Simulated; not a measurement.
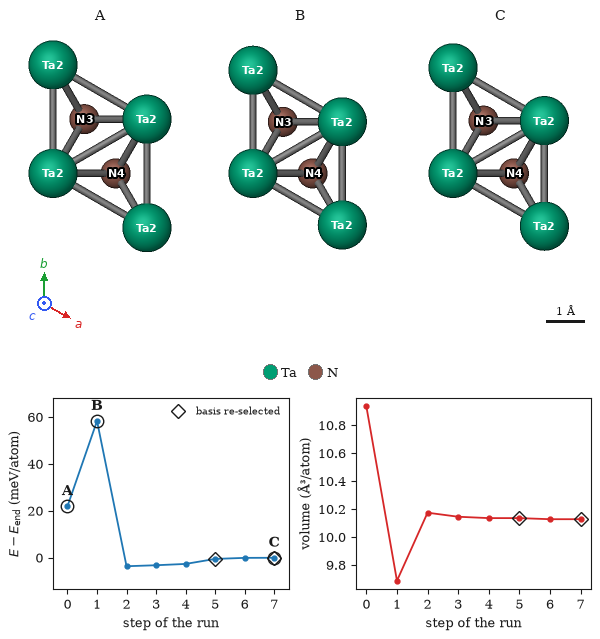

Frames of a relaxation of solid TaN (set up in P6_3/mmc), marked on the history of the run. A ball-and-stick model of the cell of the calculation, seen along the c axis.

The run lets cell and atoms move.

Theory: Kohn-Sham DFT of a periodic cell, LDA, built-in PAW.

Input file:
```yaml
crystal:
  lattice:
    - [2.9217699809, 0.0, 0.0]
    - [-1.4608849905, 2.5303270275, 0.0]
    - [0.0, 0.0, 5.916515]
  atoms:
    - { symbol: Ta, position: [0.0, 0.0, 0.5] }
    - { symbol: Ta, position: [0.0, 0.0, 0.0] }
    - { symbol: "N", position: [0.3333333333, 0.6666666667, 0.25] }
    - { symbol: "N", position: [0.6666666667, 0.3333333333, 0.75] }
hamiltonian:
  xc: lda
  pseudopotentials: { kind: paw }
kpoints:
  mp_grid: { grid: [7, 7, 4] }
scf:
  occupations: { method: fermi_dirac, width: 0.05 }
output:
  forces: true
  stress: true
  eigenvalues: true
  write_density: true
  write_potential: true
  elf: true
  volumetric_format: npy
relax:
  f_tol: 0.01
  max_steps: 40
  cell: { stress_tol: 0.05, p_target: 10.0 }
```

Run as
```bash
dft run input.yaml --threads 2 --pin off --max-ram 5632MiB --backend cpu --events-out ev --progress --plain --runs-dir out
```

Q: Describe the path.

A: After 5 accepted moves (7 points after the start) the energy has fallen by 22.0 meV per atom. With the target pressure of 10 GPa, the enthalpy E + pV changes by −72.4 meV per atom. All forces vanish by symmetry, so only the cell relaxes. Pressure: −16.94 GPa at the start and 10.00 GPa at the end. At 2 points the geometry stayed and the basis and grid were re-selected for the new cell (energy shift of 2.1 meV per atom at most each time). No atom moves by more than 0.005 Å relative to the cell. The volume changes by −7.4 %, with a = b 2.922 → 2.842 Å (−2.7 %), c 5.917 → 5.791 Å (−2.1 %). Near-neighbour distances that change, for instance: Ta–Ta 2.922 → 2.842 Å, Ta–Ta 2.958 → 2.895 Å, N–Ta 2.244 → 2.188 Å. The space group stays P6_3/mmc (No. 194). Energy changes below include the shifts from bases selected anew. From step 0 to 1: volume −11.4 %, energy +36.3 meV per atom. From step 1 to 7: volume +4.5 %, energy −58.3 meV per atom.

| step | E − E(0), meV/atom | pressure, GPa | volume, Å³/atom | note |
| --- | --- | --- | --- | --- |
| 0 | 0.00 | -16.94 | 10.935 |  |
| 1 | 36.33 | 29.59 | 9.688 |  |
| 2 | -25.62 | 8.80 | 10.175 |  |
| 3 | -25.20 | 9.59 | 10.146 |  |
| 4 | -24.64 | 9.99 | 10.136 |  |
| 5 | -22.50 | 9.68 | 10.136 | same geometry, new basis |
| 6 | -22.05 | 10.00 | 10.128 |  |
| 7 | -22.02 | 10.00 | 10.128 | same geometry, new basis |

Cost: the LDA cell relaxation behind this (4 atoms in its input) needed 5.5 s of wall time on 2 threads of Arm Neoverse V2, with a peak memory of 0.31 GiB. The host was shared, and the program was a development build.
